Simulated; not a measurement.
```
CELL_PARAMETERS angstrom
4.08589 0.00000 0.00000
-2.04295 3.53849 0.00000
0.00000 0.00000 5.64006
ATOMIC_POSITIONS crystal
Bi 0.33333 0.66667 0.25000
Bi 0.66667 0.33333 0.75000
Rh 0.00000 0.00000 0.00000
Rh 0.00000 0.00000 0.50000
```

Space group P6₃/mmc; changed on purpose from its base cell (volume × 0.97, shape and atoms relaxed); computed pressure about 4 GPa in this cell; computed without spin polarisation.

These are results of DFT r2SCAN, scalar-relativistic, plane waves, PAW, not measurements.

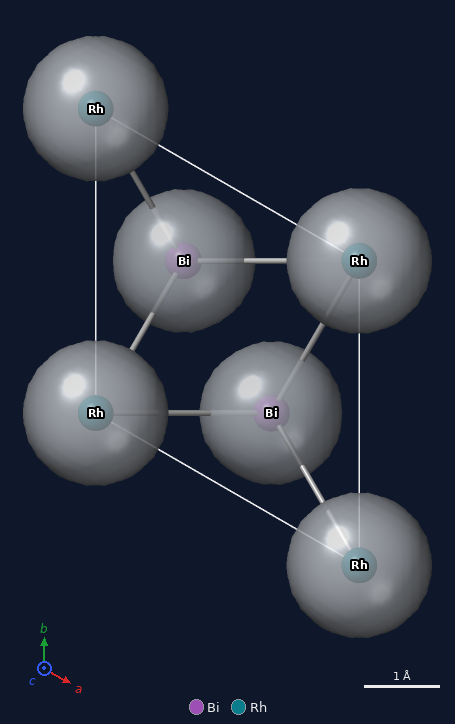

BiRh. Isosurface of the valence charge density (pseudo) at 0.8 e/Å³ (grey), seen along the c axis. Sticks mark near contacts.

The density is the valence pseudo-density of a PAW calculation; it isn't the true density close to the nuclei.

Q: Which contacts does the surface bridge?

A: At this value the density breaks into separate islands; it holds about 75 % of the electrons treated as valence (semicore included). It bridges none of the near contacts. It is pinched off along the sampled Bi–Rh (2.75 Å) and Rh–Rh (2.82 Å) contacts. On the grid the lowest density along these lines, outside the cores, is 0.38 e/Å³ (Bi–Rh, 2.75 Å) and 0.29 e/Å³ (Rh–Rh, 2.82 Å).

Run time: the r2SCAN fixed-volume relaxation behind this (4 atoms in its input) took 3.2 min of wall time on one thread of Arm Neoverse V1, with a peak memory of 0.7 GiB. Launch command: `dft run input.yaml --threads 1 --pin off --max-ram 2560MiB --backend cpu --events-out ev --progress --plain --runs-dir out`. The host was shared, and the program was a development build.
